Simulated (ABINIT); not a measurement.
Electronic-structure run of LiTaO$_{3}$ (part 1 of 4)

System: LiTaO$_{3}$ (10 atoms in the cell).
Method: Kohn-Sham DFT of a periodic cell, PBEsol, JTH PAW PBE v2.0, no spin polarisation (ABINIT 10.8.3).

The structure derives from an entry of the Crystallography Open Database.

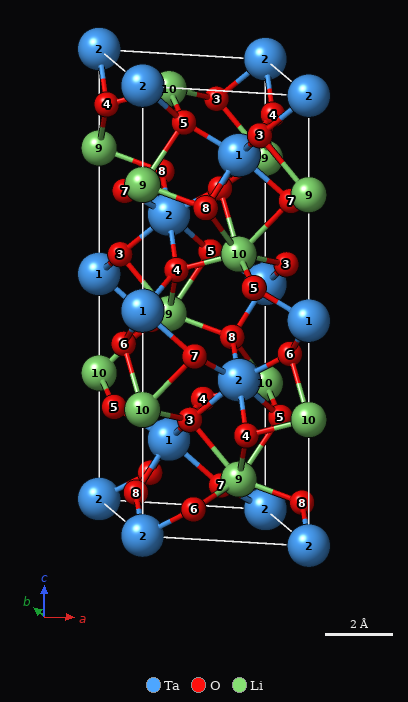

**Figure 1.** The input geometry (ball-and-stick view of the cell 3 times as large as that of the calculation, set on its symmetry axes, seen slightly off an axis; atoms are numbered from 1 in the order of the input). An atom can appear more than once, as a periodic image.

Input file
```
# Datasets: ground state, then fixed potential
ndtset 2

# Pseudopotentials
pp_dirpath "./"
pseudos "Ta.GGA_PBE-JTH.xml, O.GGA_PBE-JTH.xml, Li.GGA_PBE-JTH.xml"

# Structure
acell 3*1.0 Angstrom
rprim
     2.5770000000     1.4878316437     4.5943333333
    -2.5770000000     1.4878316437     4.5943333333
     0.0000000000    -2.9756632874     4.5943333333
ntypat 3
znucl 73 8 3
natom 10
typat 1 1 2 2 2 2 2 2 3 3
xred
     0.4991000000     0.4991000000     0.4991000000
     0.9991000000     0.9991000000     0.9991000000
     0.1363000000     0.7735700000     0.3807300000
     0.7735700000     0.3807300000     0.1363000000
     0.3807300000     0.1363000000     0.7735700000
     0.8807300000     0.2735700000     0.6363000000
     0.6363000000     0.8807300000     0.2735700000
     0.2735700000     0.6363000000     0.8807300000
     0.2192000000     0.2192000000     0.2192000000
     0.7192000000     0.7192000000     0.7192000000

# Plane-wave basis
ecut 23.0
pawecutdg 45.0
pawxcdev 0
pawovlp 30

# Exchange and correlation
ixc -116133

# Bands and occupations
occopt 3
tsmear 0.00183747

# SCF cycle
nstep 100

# Output
iomode 3
prtwf 0
prteig 0
prtebands 0
enunit 1
prtden1 1

# Dataset 1
kptopt1 1
ngkpt1 6 6 6
nshiftk1 1
shiftk1 0.0 0.0 0.0
nband1 41
tolvrs1 1.0e-9

# Dataset 2: bands along G-L-B1
iscf2 -2
getden2 1
nband2 47
nbdbuf2 4
tolwfr2 1.0e-11
kptopt2 -2
ndivsm2 5
prteig2 1
kptbounds2
     0.0000000000     0.0000000000     0.0000000000
     0.5000000000     0.0000000000     0.0000000000
     0.5000000000     0.2365818210    -0.2365818210
```

Hardware: 1 thread of Intel Xeon (Granite Rapids), 32 GiB of memory available, shared host.

Command:
```bash
abinit run.abi > log 2>&1
```

What the program printed
```
.Version 10.8.3 of ABINIT
 DATASET    1 : space group R3 c (#161); Bravais hR (rhombohedral)
================================================================================
 Values of the parameters that define the memory need for DATASET  1.
     intxc =       0    ionmov =       0      iscf =      17    lmnmax =      18
     lnmax =       6     mgfft =      48  mpssoang =       3    mqgrid =    3001
     natom =      10  nloc_mem =       2    nspden =       1   nspinor =       1
    nsppol =       1      nsym =       6    n1xccc =       1    ntypat =       3
    occopt =       3   xclevel =       2
       mpw =        3776          nfft =      110592          nkpt =          32
 PAW method is used; the additional fine FFT grid is defined by:
   mgfftf=        64    nfftf =    262144
================================================================================
================================================================================

 DATASET    2 : space group R3 c (#161); Bravais hR (rhombohedral)
================================================================================
 Values of the parameters that define the memory need for DATASET  2.
     intxc =       0    ionmov =       0      iscf =      -2    lmnmax =      18
     lnmax =       6     mgfft =      48  mpssoang =       3    mqgrid =    3001
     natom =      10  nloc_mem =       2    nspden =       1   nspinor =       1
    nsppol =       1      nsym =       6    n1xccc =       1    ntypat =       3
    occopt =       3   xclevel =       2
       mpw =        3773          nfft =      110592          nkpt =          12
 PAW method is used; the additional fine FFT grid is defined by:
   mgfftf=        64    nfftf =    262144
================================================================================
================================================================================

--------------------------------------------------------------------------------
------------- Echo of variables that govern the present computation ------------
--------------------------------------------------------------------------------
 -outvars: echo values of preprocessed input variables --------
            acell      1.8897261259E+00  1.8897261259E+00  1.8897261259E+00 Bohr
              amu      1.80947900E+02  1.59994000E+01  6.94100000E+00
             ecut      2.30000000E+01 Hartree
           enunit           1
           getden1          0
           getden2          1
             iscf1         17
             iscf2         -2
              ixc     -116133
           jdtset        1    2
           kptopt1          1
           kptopt2         -2
         kptrlatt        6    0    0      0    6    0      0    0    6
          kptrlen1     5.84378907E+01
          kptrlen2     3.00000000E+01
            natom          10
            nband1         41
            nband2         47
           nbdbuf1          0
           nbdbuf2          4
           ndtset           2
           ndivsm1          0
           ndivsm2          5
            ngfft          48      48      48
          ngfftdg          64      64      64
             nkpt1         32
             nkpt2         12
            nstep         100
             nsym           6
           ntypat           3
           occopt           3
        pawecutdg      4.50000000E+01 Hartree
          pawovlp      3.0000000000E+01
         pawxcdev           0
        prtebands           0
           prteig1          0
           prteig2          1
            prtwf           0
            rprim      2.5770000000E+00  1.4878316437E+00  4.5943333333E+00
                      -2.5770000000E+00  1.4878316437E+00  4.5943333333E+00
                       0.0000000000E+00 -2.9756632874E+00  4.5943333333E+00
           shiftk1     0.00000000E+00  0.00000000E+00  0.00000000E+00
           shiftk2     5.00000000E-01  5.00000000E-01  5.00000000E-01
          spgroup         161
           tolvrs1     1.00000000E-09
           tolvrs2     0.00000000E+00
           tolwfr1     0.00000000E+00
           tolwfr2     1.00000000E-11
           tsmear      1.83747000E-03 Hartree
            typat      1  1  2  2  2  2  2  2  3  3
           useylm           1
           xangst     -1.9863283654E-16 -5.0313562340E-17  6.8790953000E+00
                       4.6552576293E-16 -3.8067855186E-16  1.3770595300E+01
                      -1.6422447900E+00  2.2080909424E-01  5.9294466000E+00
                       1.0123486800E+00  1.3118211603E+00  5.9294466000E+00
                       6.2989611000E-01 -1.5326302545E+00  5.9294466000E+00
                       1.5646513200E+00 -1.7601048345E-01  8.2266132666E+00
                      -6.2989611000E-01  1.4430330329E+00  8.2266132666E+00
                      -9.3475521000E-01 -1.2670225495E+00  8.2266132666E+00
                      -1.5849362530E-18  2.5156781170E-17  3.0212336000E+00
                       9.0364716325E-17  1.9033927593E-16  9.9127335999E+00
            xcart     -3.7536166068E-16 -9.5078853242E-17  1.2999606111E+01
                       8.7971619649E-16 -7.1937820502E-16  2.6022653708E+01
                      -3.1033928848E+00  4.1726871423E-01  1.1205030152E+01
                       1.9130617491E+00  2.4789827190E+00  1.1205030152E+01
                       1.1903311357E+00 -2.8962514333E+00  1.1205030152E+01
                       2.9567624773E+00 -3.3261160901E-01  1.5546046018E+01
                      -1.1903311357E+00  2.7269372228E+00  1.5546046018E+01
                      -1.7664313417E+00 -2.3943256138E+00  1.5546046018E+01
                      -2.9950954452E-18  4.7539426621E-17  5.7093040663E+00
                       1.7076456530E-16  3.5968910251E-16  1.8732351663E+01
             xred      4.9910000000E-01  4.9910000000E-01  4.9910000000E-01
                       9.9910000000E-01  9.9910000000E-01  9.9910000000E-01
                       1.3630000000E-01  7.7357000000E-01  3.8073000000E-01
                       7.7357000000E-01  3.8073000000E-01  1.3630000000E-01
                       3.8073000000E-01  1.3630000000E-01  7.7357000000E-01
                       8.8073000000E-01  2.7357000000E-01  6.3630000000E-01
                       6.3630000000E-01  8.8073000000E-01  2.7357000000E-01
                       2.7357000000E-01  6.3630000000E-01  8.8073000000E-01
                       2.1920000000E-01  2.1920000000E-01  2.1920000000E-01
                       7.1920000000E-01  7.1920000000E-01  7.1920000000E-01
            znucl       73.00000    8.00000    3.00000

================================================================================

 chkinp: Checking input parameters for consistency, jdtset=   1.

 chkinp: Checking input parameters for consistency, jdtset=   2.

================================================================================
== DATASET  1 ==================================================================

--- !DatasetInfo
iteration_state: {dtset: 1, }
dimensions: {natom: 10, nkpt: 32, mband: 41, nsppol: 1, nspinor: 1, nspden: 1, mpw: 3776, }
cutoff_energies: {ecut:  23.0, pawecutdg:  45.0, }
electrons: {nelect:   6.80000000E+01, charge:   0.00000000E+00, occopt:   3.00000000E+00, tsmear:   1.83747000E-03, }
meta: {optdriver: 0, ionmov: 0, optcell: 0, iscf: 17, paral_kgb: 0, }
...

 Real(R)+Recip(G) space primitive vectors, cartesian coordinates (Bohr,Bohr^-1):
 R(1)=  4.8698242  2.8115943  8.6820317  G(1)=  0.1026731  0.0592783  0.0383935
 R(2)= -4.8698242  2.8115943  8.6820317  G(2)= -0.1026731  0.0592783  0.0383935
 R(3)=  0.0000000 -5.6231887  8.6820317  G(3)=  0.0000000 -0.1185567  0.0383935
 Unit cell volume ucvol=  7.1324472E+02 bohr^3
 Angles (23,13,12)=  5.61709503E+01  5.61709503E+01  5.61709503E+01 degrees

 Coarse grid specifications (used for wave-functions):

 getcut: wavevector=  0.0000  0.0000  0.0000  ngfft=  48  48  48
         ecut(hartree)=     23.000   => boxcut(ratio)=   2.14996

 Fine grid specifications (used for densities):

 getcut: wavevector=  0.0000  0.0000  0.0000  ngfft=  64  64  64
         ecut(hartree)=     45.000   => boxcut(ratio)=   2.04897

--- Pseudopotential description ------------------------------------------------
- pspini: atom type   1  psp file is ./Ta.GGA_PBE-JTH.xml
 Pseudopotential format is: paw10
 basis_size (lnmax)=  6 (lmn_size= 18), orbitals=   0   0   1   1   2   2
 Spheres core radius: rc_sph= 2.41973345
 Shapefunction is SIN type: shapef(r)=[sin(pi*r/rshp)/(pi*r/rshp)]**2
 Radius for shape functions =  2.11065461
 Compensation charge density is not taken into account in XC energy/potential

- pspini: atom type   2  psp file is ./O.GGA_PBE-JTH.xml
 Pseudopotential format is: paw10
 basis_size (lnmax)=  4 (lmn_size=  8), orbitals=   0   0   1   1
 Spheres core radius: rc_sph= 1.41465230
 Shapefunction is SIN type: shapef(r)=[sin(pi*r/rshp)/(pi*r/rshp)]**2
 Radius for shape functions =  1.20231231
 Compensation charge density is not taken into account in XC energy/potential

- pspini: atom type   3  psp file is ./Li.GGA_PBE-JTH.xml
 Pseudopotential format is: paw10
 basis_size (lnmax)=  5 (lmn_size=  9), orbitals=   0   0   0   1   1
 Spheres core radius: rc_sph= 1.60264751
 Shapefunction is BESSEL type: shapef(r,l)=aa(1,l)*jl(q(1,l)*r)+aa(2,l)*jl(q(2,l)*r)
 Radius for shape functions =  1.30023672
 Compensation charge density is not taken into account in XC energy/potential

   1.31114824E+04                                ecore*ucvol(ha*bohr**3)
--------------------------------------------------------------------------------

================================================================================

--- !BeginCycle
iteration_state: {dtset: 1, }
solver: {iscf: 17, nstep: 100, nline: 4, wfoptalg: 10, }
tolerances: {tolvrs: 1.00E-09, }
...

     iter   Etot(hartree)      deltaE(h)  residm     nres2
 ETOT  1  -223.52631444384    -2.235E+02 6.969E+00 1.034E+01
 ETOT  2  -230.35433726919    -6.828E+00 8.538E-02 1.312E+02
 ETOT  3  -230.37170577258    -1.737E-02 8.275E-02 1.393E+02
 ETOT  4  -230.16765317301     2.041E-01 2.691E-02 4.525E+01
 ETOT  5  -230.08624609819     8.141E-02 8.215E-03 5.479E-01
 ETOT  6  -230.09584006039    -9.594E-03 1.931E-03 1.058E+00
 ETOT  7  -230.09401515640     1.825E-03 2.699E-03 1.763E-01
 ETOT  8  -230.09413396601    -1.188E-04 1.179E-03 2.923E-03
 ETOT  9  -230.09417957978    -4.561E-05 1.296E-03 2.129E-03
 ETOT 10  -230.09418000769    -4.279E-07 6.889E-04 7.439E-04
 ETOT 11  -230.09418040792    -4.002E-07 7.671E-04 3.259E-04
 ETOT 12  -230.09417995815     4.498E-07 3.595E-04 3.631E-06
 ETOT 13  -230.09418001434    -5.619E-08 3.063E-04 8.931E-07
 ETOT 14  -230.09418001600    -1.654E-09 1.349E-04 2.053E-07
 ETOT 15  -230.09418001626    -2.584E-10 1.129E-04 2.809E-08
 ETOT 16  -230.09418001625     2.245E-12 6.008E-05 6.441E-10

 At SCF step   16       nres2   =  6.44E-10 < tolvrs=  1.00E-09 =>converged.

 Cartesian components of stress tensor (hartree/bohr^3)
  sigma(1 1)=  5.74113757E-06  sigma(3 2)=  0.00000000E+00
  sigma(2 2)=  5.74113763E-06  sigma(3 1)=  0.00000000E+00
  sigma(3 3)=  1.48476108E-05  sigma(2 1)=  0.00000000E+00

--- !ResultsGS
iteration_state: {dtset: 1, }
comment   : Summary of ground state results
lattice_vectors:
- [  4.8698242,   2.8115943,   8.6820317, ]
- [ -4.8698242,   2.8115943,   8.6820317, ]
- [  0.0000000,  -5.6231887,   8.6820317, ]
lattice_lengths: [  10.34398,   10.34398,   10.34398, ]
lattice_angles: [ 56.171,  56.171,  56.171, ] # degrees, (23, 13, 12)
lattice_volume:   7.1324472E+02
convergence: {deltae:  2.245E-12, res2:  6.441E-10, residm:  6.008E-05, diffor: null, }
etotal    :  -2.30094180E+02
entropy   :   0.00000000E+00
fermie    :   5.33692728E-02
cartesian_stress_tensor: # hartree/bohr^3
- [  5.74113757E-06,   0.00000000E+00,   0.00000000E+00, ]
- [  0.00000000E+00,   5.74113763E-06,   0.00000000E+00, ]
- [  0.00000000E+00,   0.00000000E+00,   1.48476108E-05, ]
pressure_GPa:  -2.5822E-01
xred      :
- [  4.9910E-01,   4.9910E-01,   4.9910E-01, Ta]
- [  9.9910E-01,   9.9910E-01,   9.9910E-01, Ta]
- [  1.3630E-01,   7.7357E-01,   3.8073E-01,  O]
- [  7.7357E-01,   3.8073E-01,   1.3630E-01,  O]
- [  3.8073E-01,   1.3630E-01,   7.7357E-01,  O]
- [  8.8073E-01,   2.7357E-01,   6.3630E-01,  O]
- [  6.3630E-01,   8.8073E-01,   2.7357E-01,  O]
- [  2.7357E-01,   6.3630E-01,   8.8073E-01,  O]
- [  2.1920E-01,   2.1920E-01,   2.1920E-01, Li]
- [  7.1920E-01,   7.1920E-01,   7.1920E-01, Li]
cartesian_forces: # hartree/bohr
- [  3.86440999E-19,   7.37631509E-19,   5.12675615E-03, ]
- [ -3.25996821E-19,  -1.29730229E-19,   5.12675615E-03, ]
- [ -2.09144876E-03,   9.82015709E-05,  -1.34883778E-03, ]
- [  1.13076944E-03,   1.76214697E-03,  -1.34883778E-03, ]
- [  9.60679325E-04,  -1.86034854E-03,  -1.34883778E-03, ]
- [ -1.13076944E-03,   1.76214697E-03,  -1.34883778E-03, ]
- [ -9.60679325E-04,  -1.86034854E-03,  -1.34883778E-03, ]
- [  2.09144876E-03,   9.82015709E-05,  -1.34883778E-03, ]
- [  4.05929065E-20,  -2.30801318E-20,  -1.08024282E-03, ]
- [  4.05929065E-20,  -2.28743215E-19,  -1.08024282E-03, ]
force_length_stats: {min:   1.08024282E-03, max:   5.12675615E-03, mean:   2.73576900E-03, }
...

 Integrated electronic density in atomic spheres:
 ------------------------------------------------
 Atom  Sphere_radius  Integrated_density
    1        2.41973         10.76864141
    2        2.41973         10.76864141
    3        1.41465          4.59238444
    4        1.41465          4.59238444
    5        1.41465          4.59238444
    6        1.41465          4.59238444
    7        1.41465          4.59238444
    8        1.41465          4.59238444
    9        1.60265          2.07401592
   10        1.60265          2.07401592

================================================================================

 ----iterations are completed or convergence reached----

 Mean square residual over all n,k,spin=   17.023E-08; max=  60.083E-06
 reduced coordinates (array xred) for   10 atoms
       0.499100000000      0.499100000000      0.499100000000
       0.999100000000      0.999100000000      0.999100000000
       0.136300000000      0.773570000000      0.380730000000
       0.773570000000      0.380730000000      0.136300000000
       0.380730000000      0.136300000000      0.773570000000
       0.880730000000      0.273570000000      0.636300000000
       0.636300000000      0.880730000000      0.273570000000
       0.273570000000      0.636300000000      0.880730000000
       0.219200000000      0.219200000000      0.219200000000
       0.719200000000      0.719200000000      0.719200000000
 rms dE/dt=  2.3189E-02; max dE/dt=  2.1797E-02; dE/dt below (all hartree)
    1      -0.044333545676     -0.044333545676     -0.044333545676
    2      -0.044333545676     -0.044333545676     -0.044333545676
    3       0.021796651156      0.001426675466      0.012439972250
    4       0.001426675466      0.012439972250      0.021796651156
    5       0.012439972250      0.021796651156      0.001426675466
    6       0.012439972250      0.001426675466      0.021796651156
    7       0.021796651156      0.012439972250      0.001426675466
    8       0.001426675466      0.021796651156      0.012439972250
    9       0.009555816357      0.009555816357      0.009555816357
   10       0.009555816357      0.009555816357      0.009555816357
```

The PBEsol band structure behind this (10 atoms in its input) took 5.8 min (wall time) on one thread of Intel Xeon 6975P-C (Granite Rapids). The machine was shared with other jobs, which can slow a run.
